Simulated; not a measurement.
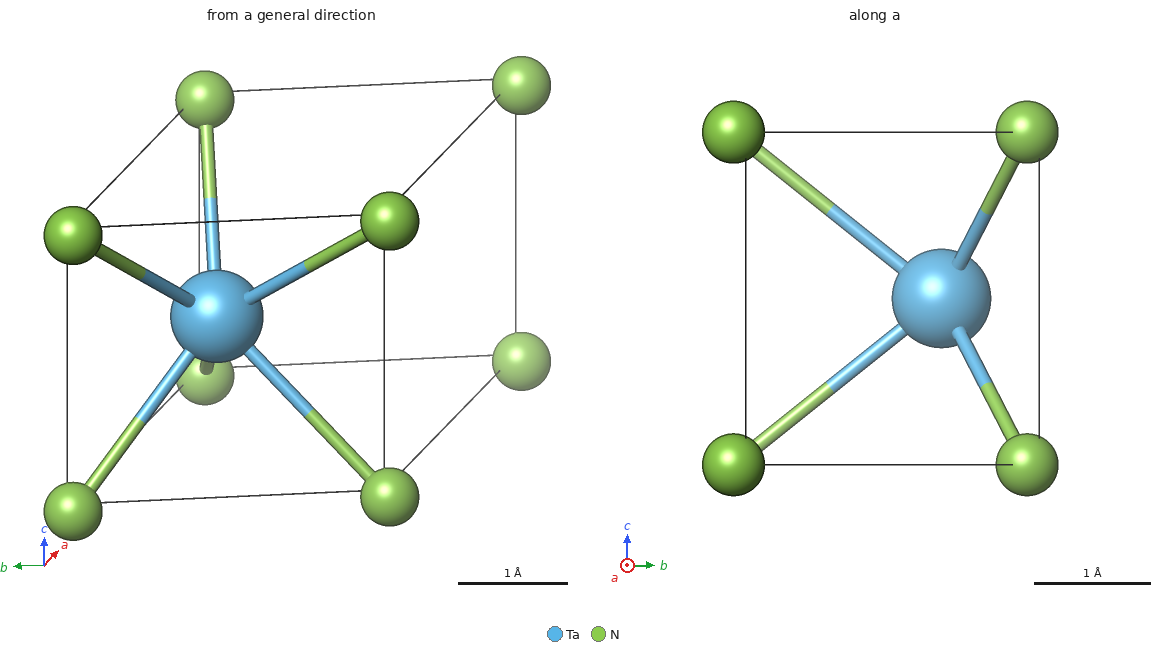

Ball-and-stick representation of a periodic structure, projected from a general direction and along the a axis. The unit cell is outlined; an atom on or near a face, edge or corner is repeated at each equivalent position.

Edges and angles: a = 2.94 Å, b = 2.94 Å, c = 2.88 Å, α = 90.00°, β = 90.00°, γ = 120.00°.

Bonding distances used: N–Ta up to 2.67 Å, Ta–Ta up to 3.13 Å (cut-off distances).

> What is the chemical formula?

TaN. The cell holds 1 Ta, 1 N, counting shared atoms by their share.

> How far does the bonding extend?

The bonds build a three-dimensional framework.

> What pseudo-symmetry does the cell have?

Strictly the space group is Pm (No. 6, within 0.01 Å). It is a distorted form of a primitive hexagonal structure, space group P-6m2 (No. 187) within 0.45 Å: tungsten carbide (WC) type.

Starting structure: a structure as deposited in the Crystallography Open Database. The cell was then strained or its atoms displaced on purpose. An electronic-structure calculation with the program was run on it.

At this level of theory the cell isn't at rest (force components up to 1.6 eV/Å), so its distances can differ from those at equilibrium, the more so the softer the solid.

Time and hardware: the r2SCAN single point behind this (2 atoms in its input) took 64 s on one thread of virtual AMD Turin (Zen 5), with a peak memory of 0.98 GiB. Command: `dft run input.yaml --threads 1 --pin off --max-ram 2560MiB --backend cpu --events-out ev --progress --plain --runs-dir out`. The host was shared with other jobs. The program was a development build.
